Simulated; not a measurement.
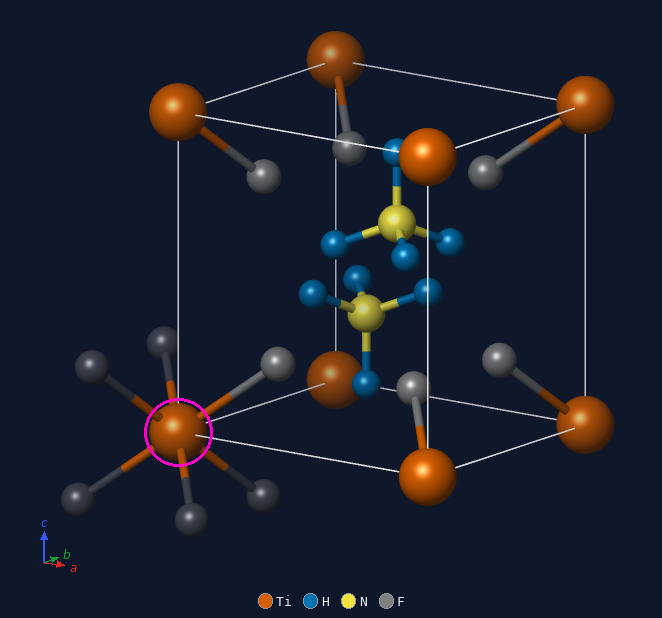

A ball-and-stick picture of a crystal structure, seen slightly off an axis. The parallelepiped is the conventional unit cell. The neighbours of the ringed atom that lie outside the box are added in fainter colours.

Unit-cell dimensions: a = 5.88 Å, b = 5.88 Å, c = 4.62 Å, α = 90.00°, β = 90.00°, γ = 120.00°.

Bonding distances used: F–Ti up to 2.37 Å, H–N up to 1.32 Å (cut-off distances).

The composition is TiH₈N₂F₆.

### Which of the 230 space groups is it?

P-3m1 (No. 164), with Ti on 1a, H on 2d, H on 6i, N on 2d and F on 6i.

### Give the element and the coordination of the marked atom.

It is the only titanium atom in the cell, bonded to six F in an octahedral arrangement at about 1.9 Å.

### What are the neighbours of F?

One Ti at about 1.9 Å.

### How do the bonded atoms link up through the crystal?

The bonds build separate TiF6 and H4N groups.

The cell started as a structure listed in the Materials Project. Earlier steps of the study may have refined or changed the cell and positions. A calculation with the program used it as input.

At this level of theory the cell isn't at rest (compressed, at 4 GPa), so its distances can differ from those at equilibrium, the more so the softer the solid.

Time and hardware: the run behind this (17 atoms in its input) took 9.3 s (wall time) on one thread of Arm Neoverse V1. Launch command: `dft run input.yaml --threads 1 --pin off --max-ram 2560MiB --backend cpu --events-out ev --progress --plain --runs-dir out`. The host was shared, and the program was a development build.
